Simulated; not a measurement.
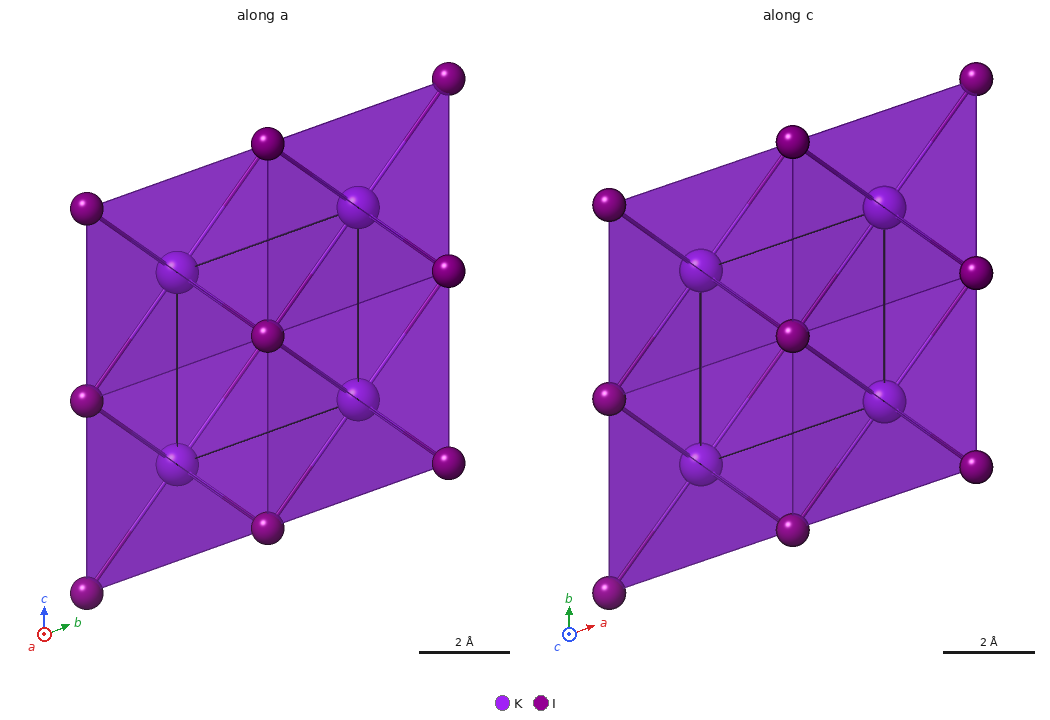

The figure gives a polyhedral picture of the atoms, viewed along the a axis and along the c axis. One simulation cell is framed, with atoms on its boundary repeated. Some neighbours outside the box are added.

Input deck:
```yaml
crystal:
  lattice:
    - [0.0, 3.52455, 3.4893045]
    - [3.52455, 0.0, 3.4893045]
    - [3.52455, 3.52455, 0.0]
  atoms:
    - { symbol: K, position: [0.0, 0.0, 0.0] }
    - { symbol: I, position: [0.5, 0.5, 0.5] }
basis:
  ecutwfc: 500
kpoints:
  mp_grid: { grid: [6, 6, 6] }
hamiltonian:
  xc: r2scan
scf:
  occupations: { method: gaussian, width: 0.05 }
output:
  forces: true
  stress: true
  eigenvalues: true
  write_density: true
  write_potential: true
  elf: true
  volumetric_format: npy
```
Run as:
```sh
dft run input.yaml --threads 1 --pin off --max-ram 2560MiB --backend cpu --events-out ev --progress --plain --runs-dir out
```

The numbers come from DFT r2SCAN, scalar-relativistic, plane waves, PAW, using a 500 eV plane-wave basis, a 6×6×6 grid in reciprocal space, Gaussian smearing of 0.05 eV, no spin polarisation.

Question: Is it conducting or gapped at this level?

Answer: An insulator at this level, with a gap of 4.65 eV on the k-mesh (the true edges may lie between mesh points, so the gap can be somewhat smaller).

Question: What is the pressure at this volume?

Answer: The computed pressure is 0.4 GPa (compressed: it would expand).

It goes back to a structure as deposited in the Crystallography Open Database. The cell was then strained or its atoms displaced on purpose. The program was used for an electronic-structure calculation on it.

The r2SCAN single point behind this (2 atoms in its input) took 9.8 s of wall time on one thread of Arm Neoverse V1, with a peak memory of 0.62 GiB. The host was shared, so the time is rough. The program was a development build.
